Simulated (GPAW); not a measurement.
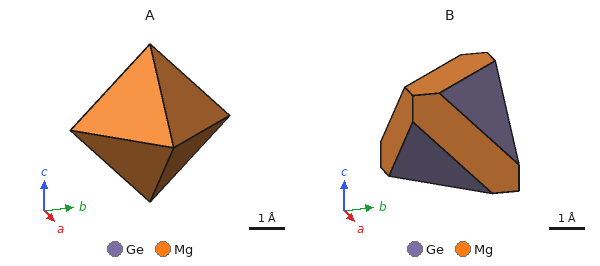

Computed Voronoi cells of the 2 sites of this structure, drawn to one scale and in one orientation; each face has the colour of the neighbour behind it.

Mg2Ge, space group Fm-3m (No. 225), a = 6.378 Å, b = 6.378 Å, c = 6.378 Å, α = 90.00°, β = 90.00°, γ = 90.00°

| site | Wyckoff | x | y | z |
| --- | --- | --- | --- | --- |
| Ge | 4a | 0.0000 | 0.0000 | 0.0000 |
| Mg | 8c | 0.2500 | 0.2500 | 0.7500 |

Source: an entry of the Crystallography Open Database, as set up for an electronic-structure calculation.

Which cell belongs to which site?

A is Ge (8 faces above 1 % of the solid angle, 18.2 Å³, facing only Mg); B is Mg (10 faces above 1 % of the solid angle, 23.3 Å³, facing Mg 50 %, Ge 50 %).

The PBE single point behind this (3 atoms in its input) needed 25 s on one thread of Arm Neoverse V2. The host was shared with other jobs.
